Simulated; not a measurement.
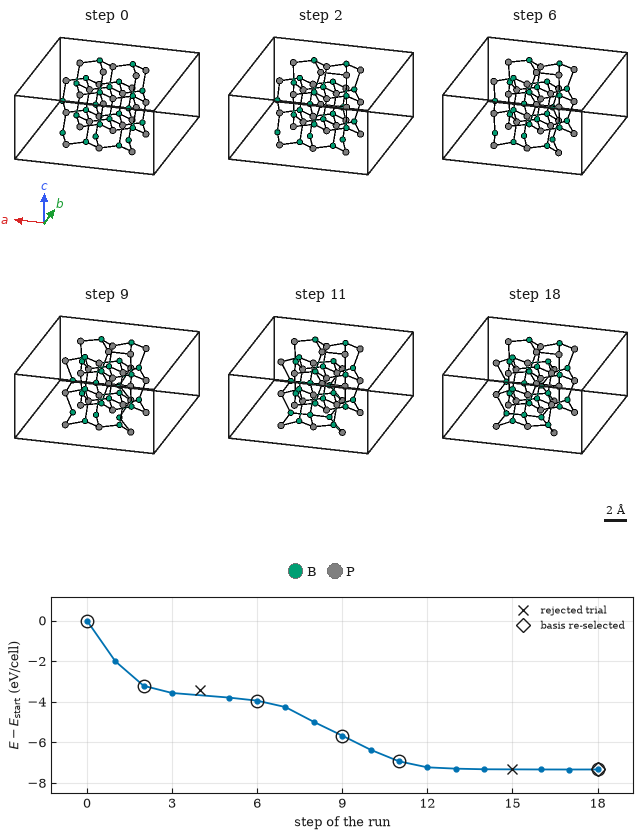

Frames of a relaxation of a wire of composition BP, marked on the history of the run. The picture is a ball-and-stick view of the 2 repeat of the cell, with the vacuum cut short (origin shifted), seen from a free direction.

Case: wire along [1 1 0], 20 atoms a period.

All numbers below come from DFT PBE, scalar-relativistic, plane waves, PAW.

Input
```yaml
crystal:
  lattice:
    - [15.4, 0.0, 0.0]
    - [0.0, 17.3, 0.0]
    - [0.0, 0.0, 3.2161364922]
  atoms:
    - { symbol: B, position: [0.5, 0.5328634671, 0.0], spin: 0.3 }
    - { symbol: B, position: [0.5, 0.2699557303, 0.0], spin: 0.3 }
    - { symbol: P, position: [0.5, 0.5985904013, 0.5], spin: 0.3 }
    - { symbol: P, position: [0.5, 0.3356826645, 0.5], spin: 0.3 }
    - { symbol: B, position: [0.395579984, 0.6643173355, 0.5], spin: 0.3 }
    - { symbol: B, position: [0.395579984, 0.4014095987, 0.5], spin: 0.3 }
    - { symbol: P, position: [0.604420016, 0.7300442697, 0.0], spin: 0.3 }
    - { symbol: P, position: [0.604420016, 0.4671365329, 0.0], spin: 0.3 }
    - { symbol: B, position: [0.604420016, 0.6643173355, 0.5], spin: 0.3 }
    - { symbol: B, position: [0.604420016, 0.4014095987, 0.5], spin: 0.3 }
    - { symbol: P, position: [0.395579984, 0.7300442697, 1.0], spin: 0.3 }
    - { symbol: P, position: [0.395579984, 0.4671365329, 1.0], spin: 0.3 }
    - { symbol: B, position: [0.291159968, 0.5328634671, 1.0], spin: 0.3 }
    - { symbol: B, position: [0.291159968, 0.2699557303, 1.0], spin: 0.3 }
    - { symbol: B, position: [0.708840032, 0.5328634671, 0.0], spin: 0.3 }
    - { symbol: B, position: [0.708840032, 0.2699557303, 0.0], spin: 0.3 }
    - { symbol: P, position: [0.291159968, 0.5985904013, 0.5], spin: 0.3 }
    - { symbol: P, position: [0.291159968, 0.3356826645, 0.5], spin: 0.3 }
    - { symbol: P, position: [0.708840032, 0.5985904013, 0.5], spin: 0.3 }
    - { symbol: P, position: [0.708840032, 0.3356826645, 0.5], spin: 0.3 }
basis:
  ecutwfc: 420
kpoints:
  mp_grid: { grid: [1, 1, 10] }
hamiltonian:
  xc: pbe
scf:
  occupations: { method: gaussian, width: 0.05 }
  lower_state_search: "off"
output:
  forces: true
  stress: true
  eigenvalues: true
  populations: true
  write_density: true
  write_potential: true
  elf: true
  volumetric_format: npy
magnetization:
  spin_polarized: true
relax:
  adjacent_minimum: "off"
  f_tol: 0.02
  max_steps: 45
  cell: { fix: [a, b, alpha, beta, gamma], stress_tol: 0.03 }
```

Launched with:
```bash
dft run input.yaml --threads 4 --pin off --max-ram 11264MiB --backend cpu --events-out ev --progress --plain --runs-dir out
```

Q: Describe the path.

A: The largest moves relative to the structure's centre, 1.52 Å, are those of B14 and B16. By element the largest moves are B 1.52 Å, P 0.75 Å. Along the periodic axis the drawn cell goes c 6.432 → 6.389 Å (−0.7 %). Some distances before and after: B2–B14 3.216 → 1.704 Å, P4–B14 3.771 → 2.638 Å, P7–P11 3.216 → 2.204 Å, B10–P20 1.969 → 2.041 Å. New near contacts form: B2–B14 (3.22 → 1.70 Å), B2–B16 (3.22 → 1.70 Å), P7–P11 (3.22 → 2.20 Å). Among the angles between lasting bonds that change: B6–P18–B14 109.5° → 83.1°, B1–P8–B15 109.5° → 92.2°, B5–P17–B13 109.5° → 93.4°. After 15 accepted moves (18 points after the start) the energy has fallen by 7.331 eV per cell of the calculation. The largest force component goes from 2.6 to 0.015 eV/Å. The line search rejected the trial steps at points 4, 15 of the run, counted from 0. At 1 point the geometry stayed and the basis and grid were re-selected for the new cell (energy shift of 1.2 meV per cell of the calculation at most each time). The program noted that the starting moments weren't kept. The run may lie on a higher electronic state than the lowest, so the end point isn't shown to be the ground-state structure. Energy changes below include the shifts from bases selected anew. From step 0 to 2: P atoms move most (0.35 Å), energy −3.211 eV per cell of the calculation. From step 2 to 6: B atoms move most (0.39 Å), energy −0.732 eV per cell of the calculation. From step 6 to 9: B atoms move most (0.54 Å), energy −1.722 eV per cell of the calculation. From step 9 to 11: B atoms move most (0.38 Å), energy −1.265 eV per cell of the calculation. From step 11 to 18: P atoms move most (0.22 Å), energy −0.402 eV per cell of the calculation.

```csv
step,"E − E(0), meV/atom","largest force component, eV/Å",note
0,0.00,2.5606,
1,-100.11,1.5913,
2,-160.55,0.9992,
3,-178.24,1.0179,
4,-171.72,3.5902,rejected
5,-189.52,0.5609,
6,-197.13,0.7387,
7,-212.95,1.3867,
8,-249.46,1.9521,
9,-283.22,1.1267,
10,-317.99,0.9088,
11,-346.48,0.9558,
12,-361.27,0.8519,
13,-364.55,0.4138,
14,-366.06,0.3323,
15,-366.03,0.3472,rejected
16,-366.55,0.0823,
17,-366.63,0.0152,
18,-366.57,0.0151,"same geometry, new basis"
```

Cost: the PBE cell relaxation behind this (20 atoms in its input) took 8.3 min of wall time on 4 threads of Intel Xeon 6975P-C (Granite Rapids), with a peak memory of 2.3 GiB. The host was shared, and the program was a development build.
